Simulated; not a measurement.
System: TiSe, space group P6_3/mmc (No. 194).

The given structure:
```xyz
4
Lattice="3.5590 0.0000 0.0000 -1.7795 3.0822 0.0000 0.0000 0.0000 6.2200" Properties=species:S:1:pos:R:3 pbc="T T T"
Se    1.7795    1.0274    4.6650
Se    0.0000    2.0548    1.5550
Ti    0.0000    0.0000    3.1100
Ti    0.0000    0.0000    0.0000
```

Calculation: all-electron LAPW DFT, no spin polarisation; energies at scaled volumes of the given cell, shape and fractions fixed, counted from the fit's minimum, third-order Birch-Murnaghan fit. Level: PBE.

- k mesh: 9×9×5
- occupations: Fermi–Dirac
- smearing width: 0.05 eV
- potentials: all electron LAPW, scalar relativistic
- program settings: basis error eV/atom 0.001

Describe the result: the energy and pressure against volume. The volume takes the values 16.03, 16.38, 16.72, 17.06, 17.40, 17.74, 18.08 Å³/atom.

A third-order Birch–Murnaghan fit gives V0 = 17.73 Å³/atom, B0 = 109 GPa and B′ = 4.5. The energy is 66.18 meV/atom at volume 16.03 Å³/atom and 2.34 meV/atom at 18.08 Å³/atom; the lowest computed point is at volume 17.74 Å³/atom (0.01 meV/atom), and no other minimum shows. The pressure falls from 13.74 GPa at volume 16.03 Å³/atom to −2.08 GPa at 18.08 Å³/atom, and changes sign near 17.73 Å³/atom.

```json
{"volume (Å³/atom)": "16.03", "energy (meV/atom)": "66.18", "pressure (GPa)": "13.74"}
{"volume (Å³/atom)": "16.38", "energy (meV/atom)": "40.59", "pressure (GPa)": "10.36"}
{"volume (Å³/atom)": "16.72", "energy (meV/atom)": "21.84", "pressure (GPa)": "7.32"}
{"volume (Å³/atom)": "17.06", "energy (meV/atom)": "9.22", "pressure (GPa)": "4.58"}
{"volume (Å³/atom)": "17.40", "energy (meV/atom)": "2.13", "pressure (GPa)": "2.13"}
{"volume (Å³/atom)": "17.74", "energy (meV/atom)": "0.01", "pressure (GPa)": "-0.09"}
{"volume (Å³/atom)": "18.08", "energy (meV/atom)": "2.34", "pressure (GPa)": "-2.08"}
```

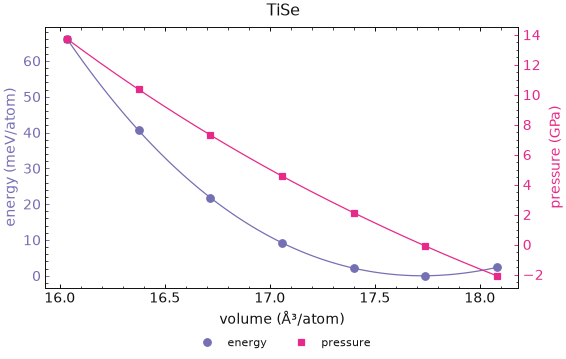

Note: shape and atomic fractions are frozen while scaling, which makes layered, chain and framework solids too stiff.

Time and hardware: the PBE equation of state behind this (4 atoms in its input) needed 3.1 min (wall time) on 2 threads of Intel Xeon at 2.5 GHz (Skylake/Cascade Lake). The host was shared, and the program was a development build.
